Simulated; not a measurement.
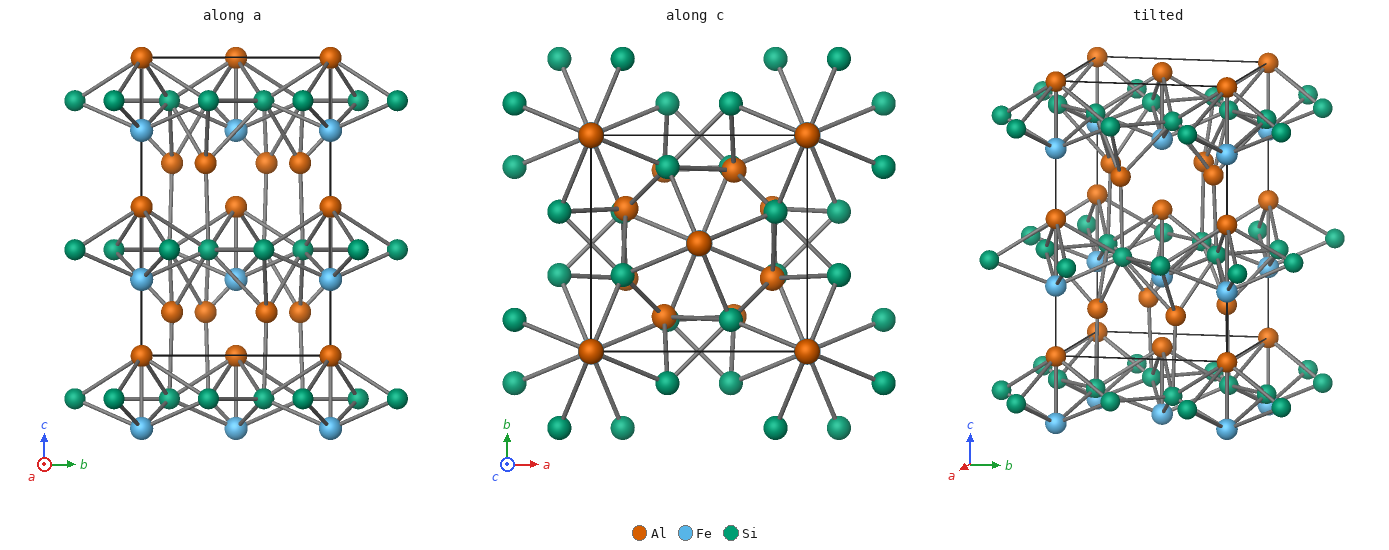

Crystal structure, ball-and-stick style, seen along the a axis, along the c axis and slightly off an axis. One conventional unit cell is outlined, and atoms on its boundary appear in each equivalent place. Some neighbours outside the box are added. Cell: a = 6.056 Å, b = 6.056 Å, c = 9.556 Å, α = 90.00°, β = 90.00°, γ = 90.00°.

The structure is one of Al3FeSi2. It takes space group I4cm (No. 108) on a body-centred tetragonal lattice. In the cell are 12 Al, 4 Fe, 8 Si, which makes 4 formula units.

The initial geometry was a structure listed in the Materials Project. Earlier steps of the study may have refined or changed the cell and positions. It was set up as input for a calculation with the program.

Cost: the PBE elastic-constant run behind this was stopped at its time limit after 13 min of wall time on 4 threads of Intel Xeon 6975P-C (Granite Rapids). Shared host; development build.
